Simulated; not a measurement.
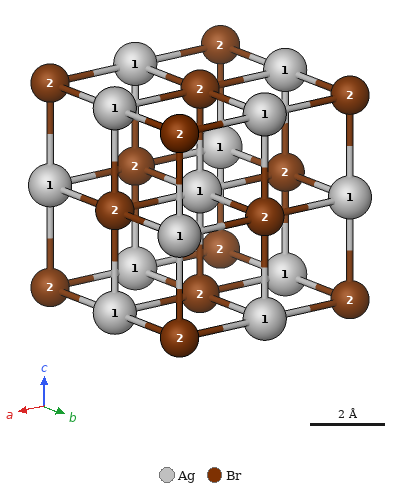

The structure (ball-and-stick view of the cell 4 times as large as that of the calculation, set on its symmetry axes, seen at an oblique angle; atoms are numbered from 1 in the order of the input). Near neighbours in the crystal (not all of them lie inside the picture): Ag has 6 Br at 2.90 Å; Br has 6 Ag at 2.90 Å.

**Field-gradient calculation of AgBr**

AgBr (2 atoms in the cell), computed with DFT, PBE, PAW with the program's default frozen-core files, scalar-relativistic, no spin polarisation.

The structure derives from an entry of the Crystallography Open Database. It belongs to a series of runs on one base structure; here: volume scaled by 1.01, PAW files. Figures and captions count atoms from 1; the log counts them from 0 in places.

**Input**
```yaml
crystal:
  lattice:
    - [0.0, 2.8956382764, 2.8956382764]
    - [2.8956382764, 0.0, 2.8956382764]
    - [2.8956382764, 2.8956382764, 0.0]
  atoms:
    - { symbol: Ag, position: [0.5, 0.5, 0.5] }
    - { symbol: Br, position: [0.0, 0.0, 0.0] }
kpoints:
  mp_grid: { grid: [7, 7, 7] }
scf:
  occupations: { method: fermi_dirac, width: 0.03 }
hamiltonian:
  xc: pbe
  pseudopotentials: { kind: paw }
output:
  forces: true
  stress: true
  eigenvalues: true
  efg: { contact_densities: true }
  write_density: true
  write_potential: true
  elf: true
  volumetric_format: npy
```

Command:
```bash
dft run input.yaml --threads 1 --pin off --max-ram 3072MiB --backend cpu --events-out ev --progress --plain --runs-dir out
```

**Output**
```
Ag: output.efg is read without spin–orbit coupling, which moves field gradients at and beside such atoms by some per cent and up to a factor of two; PAW files take it under magnetization.noncollinear and magnetization.spin_orbit
Engine: dft, x86_64-unknown-linux-gnu
Pseudopotentials: kind: paw
Pseudopotential: Ag, paw, valence charge 19, recommended cutoff 420 eV (normal), Ag.paw
Pseudopotential: Br, paw, valence charge 7, recommended cutoff 420 eV (normal), Br.paw
Functional definition: PBE
  parameter kappa = 0.804
  parameter beta = 0.06672455060314922
  exchange = pbe_x(kappa = kappa, mu = beta*pi^2/3)
  correlation = pbe_c(beta = beta)
Crystal: 2 atoms, lattice volume = 48.558 Å³
Basis set: ecut = 420 eV, 941 PW (Γ), exchange–correlation on 60×60×60 points (8 copies of the dense FFT grid, shifted against one another)
Bands: 17, of which v1, the nominal top of the filled ones, is band 13 counted from 1 (12 counted from 0)
Symmetry: 48 space group operations
Space group: Fm-3m (ITA 225), of the structure as read, at distance tolerance 3.6e-5 Å
k-points: 20 of 343
Non-local potential: Ag, projectors of the file, l = 0: 3, l = 1: 2, l = 2: 2, l = 3: 1
Non-local potential: Br, projectors of the file, l = 0: 2, l = 1: 2, l = 2: 2
PAW form: soft (Blöchl's): semilocal exchange-correlation on the pseudo side does not see the compensation charge
PAW one-centre angular grid: Ag, 590 points (default); XC on 64 Gauss nodes
PAW one-centre angular grid: Br, 110 points (default); XC on 64 Gauss nodes
Initial density: superposition of atomic densities (neutral atoms: chi_scale 0, normalization atom), corrected by the library's trained network
Initial wavefunctions: pseudopotential atomic-orbital guess
Functional: x = pbe(κ = 0.804, μ = 0.2195149727645171), c = pbe(β = 0.06672455060314922)
SCF iter   1: F=—  HF=-10374.360183 eV  |F-HF|=—  |Δ(HF+E_count)|=         —  Δρ=3.29e-4  dr2=3.32e-5  ethr=1.77e-3  ⟨swp⟩=5.0  Hψ=1679  notcnv=0
preconditioner: auto → none  [insulator: Δε(μ)=0.746 eV  Ē_g=10.484 eV  σ=0.030 eV  W_gap=1.00  n_scr=14 (ndim 8)  ℏωp=22.6 eV  f_vac=0.025  D(μ)=0.00/eV (n_scr^D=0)  ε∞_Penn≈5.7]
SCF iter   2: F=—  HF=-10374.361913 eV  |F-HF|=—  |Δ(HF+E_count)|=   1.73e-3  Δρ=2.39e-4  dr2=1.47e-5  ethr=1.28e-7  ⟨swp⟩=4.6  Hψ=1086  notcnv=0
SCF iter   3: F=—  HF=-10374.361933 eV  |F-HF|=—  |Δ(HF+E_count)|=   2.08e-5  Δρ=1.12e-4  dr2=4.26e-6  ethr=5.67e-8  ⟨swp⟩=2.0  Hψ=585  notcnv=0
SCF iter   4: F=—  HF=-10374.361938 eV  |F-HF|=—  |Δ(HF+E_count)|=   4.58e-6  Δρ=3.38e-5  dr2=2.01e-7  ethr=1.64e-8  ⟨swp⟩=2.0  Hψ=497  notcnv=0
iter 5 did not close the SCF: its close was put off for the readings that it lacked (scf_convergence_deferred on its scf_iter line)
SCF iter   5: F=-10374.361939 eV  HF=-10374.361939 eV  |F-HF|=3.62e-9  |Δ(HF+E_count)|=   1.15e-6  Δρ=8.89e-6  dr2=3.18e-8  ethr=7.75e-10  ⟨swp⟩=2.0  Hψ=552  notcnv=0
SCF iter   6: F=-10374.361939 eV  HF=-10374.361939 eV  |F-HF|=1.54e-9  |Δ(HF+E_count)|=   8.96e-9  Δρ=2.33e-6  dr2=2.14e-9  ethr=1.22e-10  ⟨swp⟩=6.0  Hψ=2041  notcnv=0
SCF 1 converged in 6 iterations: F = -10374.361939 eV  dr2 = 2.14e-9
  greatest PAW one-centre occupation: 1.000 electrons in one spin orbital (limit 2), on the Ag atom at site 0 (counted from 0), in its partial waves of l = 0
SCF converged after 6 iterations
Free energy (F): -10374.361939 eV
Harris-Foulkes:  -10374.361939 eV  (|F-HF|=1.54e-9)
Internal energy: -10374.361939 eV  (E = F + TS)
E sigma→0 (E₀):  -10374.361939 eV
Entropy (-TS):   -0.000000 eV (-0.000 meV/atom)
Fermi energy:    8.123287 eV
--- Per-component energies (eV) ---
  E_band       = -370.316291
  E_kinetic    = 661.224587
  E_local      = -3364.014455  (includes V_loc(G=0)·N_el)
  E_nonlocal   = 153.906138
  E_hartree    = 1471.275142
  E_xc         = -447.271903
  E_vxc        = -335.683266  (∫ρ·V_xc dr)
  E_paw        = -6152.117107  (= ΣΔE_a)
  E_vpaw       = -428.303036  (= ΣTr[D̂ρ^β])
  E_aug_tail   = 0.000312  (compensation charges beyond the density's cutoff)
  E_ewald      = -2697.364653
  E_smearing   = -0.000000  (= −TS)
  E_closure    = 0.000000  (closes the sum)
  Σ components = -10374.361939   (vs F -10374.361939, Δ=0.00e0)
--- Forces (eV/Å), atoms counted from 1 ---
  atom   1  Ag     0.00000000    -0.00000000    -0.00000000
  atom   2  Br    -0.00000000    -0.00000000    -0.00000000
  max |Σ_I F_I| component: 1.33e-28 eV/Å
--- Stress (GPa, compression-positive) ---
        1.066564       0.000000       0.000000
        0.000000       1.066564       0.000000
        0.000000       0.000000       1.066564
  P = ⅓ Tr σ = 1.0666 GPa (10.666 kbar)
--- PAW observables at the nuclei: V_zz in 10²¹ V/m², potentials from the cell's mean, atoms counted from 1 ---
  atom   1  Ag V_zz =    +0.000000   η = 0.0000   by run symmetry: forbidden
            electrostatic potential = -7475.855603 V   contact ρ = 948350.987876 e/Å³
  atom   2  Br V_zz =    -0.000000   η = 0.0000   by run symmetry: forbidden
            electrostatic potential = -4909.610345 V   contact ρ = 293247.331045 e/Å³
--- Band table (eV; the first three rows and the last of 20) ---
  k-point 0: bands = ["-82.2401", "-45.7707", "-45.7707", "-45.7707", "-7.1471", "5.0788", "5.0788", "5.0795", "5.0795", "5.0795", "5.9270", "5.9270", "5.9270", "8.4455", "17.6971", "17.6971", "17.6971"]
  k-point 1: bands = ["-82.2401", "-45.7709", "-45.7707", "-45.7707", "-7.0743", "4.6228", "4.6228", "4.6275", "5.1313", "5.1313", "5.5508", "6.4669", "6.4669", "9.4660", "16.1326", "17.1511", "17.1511"]
  k-point 2: bands = ["-82.2401", "-45.7716", "-45.7708", "-45.7708", "-6.9020", "3.5218", "4.0889", "4.0889", "5.2512", "5.2512", "5.5678", "7.2086", "7.2086", "10.9372", "14.6350", "15.6619", "15.6619"]
  k-point 19: bands = ["-82.2401", "-45.7717", "-45.7716", "-45.7712", "-6.6789", "3.6291", "3.9213", "4.0167", "5.3316", "5.4212", "5.6377", "5.7520", "6.5392", "11.4370", "14.4694", "15.6110", "15.8726"]
```

**File v_z.tsv**
```
# z_ang	v_es[eV]	v_tot[eV]
# format = dft-planar-average/11
# xc	pbe
# density_cutoff_ev	1680
# datasets	Ag=:simpson_from_first_knot:soft	Br=:simpson_from_first_knot:soft
# lattice	0.000000000	2.895638276	2.895638276
# lattice	2.895638276	0.000000000	2.895638276
# lattice	2.895638276	2.895638276	0.000000000
# sites	2
# site	47	2.895638276	2.895638276	2.895638276
# site	35	0.000000000	0.000000000	0.000000000
0.000000	1.011710e0	-9.768964e0
0.136502	1.210876e0	-9.479961e0
0.273003	1.801082e0	-8.636844e0
0.409505	2.760437e0	-7.317602e0
0.546007	4.028098e0	-5.677806e0
0.682508	5.461426e0	-3.962456e0
0.819010	6.757252e0	-2.528828e0
0.955512	7.547536e0	-1.724895e0
1.092014	7.674087e0	-1.663165e0
1.228515	7.265709e0	-2.190777e0
1.365017	6.618295e0	-2.997272e0
1.501519	5.940560e0	-3.855164e0
1.638020	5.313480e0	-4.661770e0
1.774522	4.812373e0	-5.315110e0
1.911024	4.491905e0	-5.736624e0
2.047525	4.382179e0	-5.881748e0
2.184027	4.491905e0	-5.736624e0
2.320529	4.812373e0	-5.315110e0
2.457031	5.313480e0	-4.661770e0
2.593532	5.940560e0	-3.855164e0
2.730034	6.618295e0	-2.997272e0
2.866536	7.265709e0	-2.190777e0
3.003037	7.674087e0	-1.663165e0
3.139539	7.547536e0	-1.724895e0
3.276041	6.757252e0	-2.528828e0
3.412542	5.461426e0	-3.962456e0
3.549044	4.028098e0	-5.677806e0
3.685546	2.760437e0	-7.317602e0
3.822048	1.801082e0	-8.636844e0
3.958549	1.210876e0	-9.479961e0
```

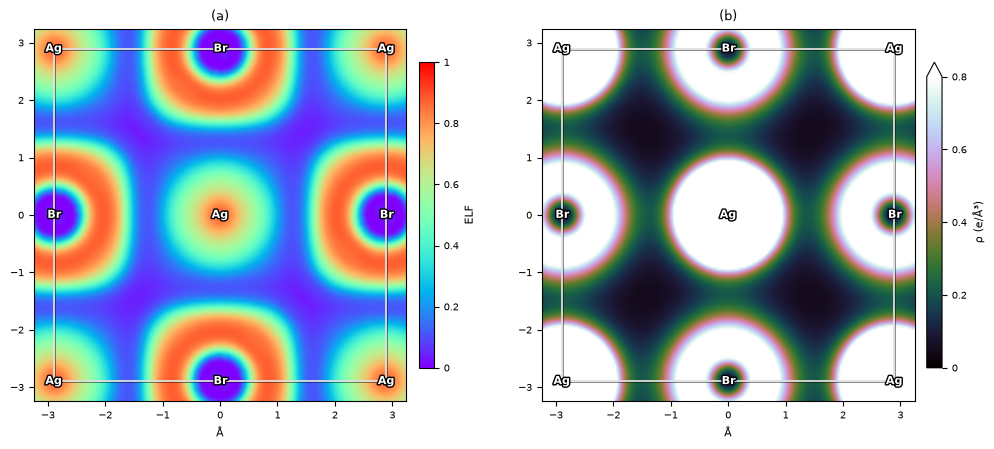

(a) ELF; (b) valence charge density (pseudo) on the (010) plane of the conventional cell. Away from the nuclei the density in this plane falls to 0.05 e/Å³ at its lowest. The strong features right at Ag lie inside the PAW spheres (semicore, d or f shells) and say nothing about bonding. In a PAW calculation such maps are meaningful between the atoms, not at the nuclei.

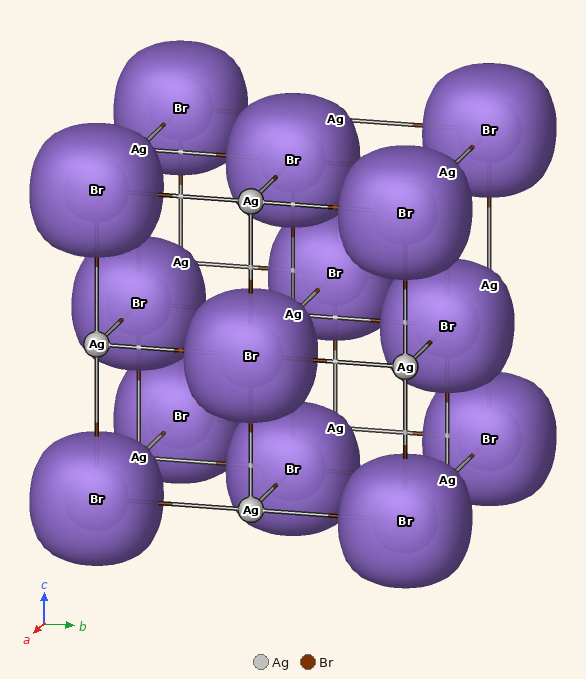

Isosurface of the electron localisation function at 0.65 (purple), seen slightly off an axis. Core shells and regions of very low density are left out. Sticks mark near contacts. The outline is the cell set on symmetry axes. Values along the shortest contacts: Ag–Br (2.90 Å): the ELF peaks at about 0.90 in the valence shell of Br, 0.9 Å from its nucleus, and drops to about 0.10 between the two atoms, as expected for ionic bonding with no shared pair.

**Results in brief**

| quantity | value |
| --- | --- |
| outcome | converged |
| space group (tolerance 0.01 Å) | Fm-3m (225) |
| electrons treated | 26 |
| free energy | −10374.3619 eV |
| Fermi energy | 8.123 eV |
| pressure | 1.07 GPa |
| field gradient V_zz (10²¹ V/m²) | zero at all sites |
| largest force (length of the vector) | under 0.001 eV/Å |
| hardware | 1 thread of Intel Xeon (Granite Rapids), 64 GiB of memory available, shared host |
| wall time | 1.8 s |
| peak memory | 0.39 GiB |

The program warns: the field gradients leave out spin–orbit coupling.
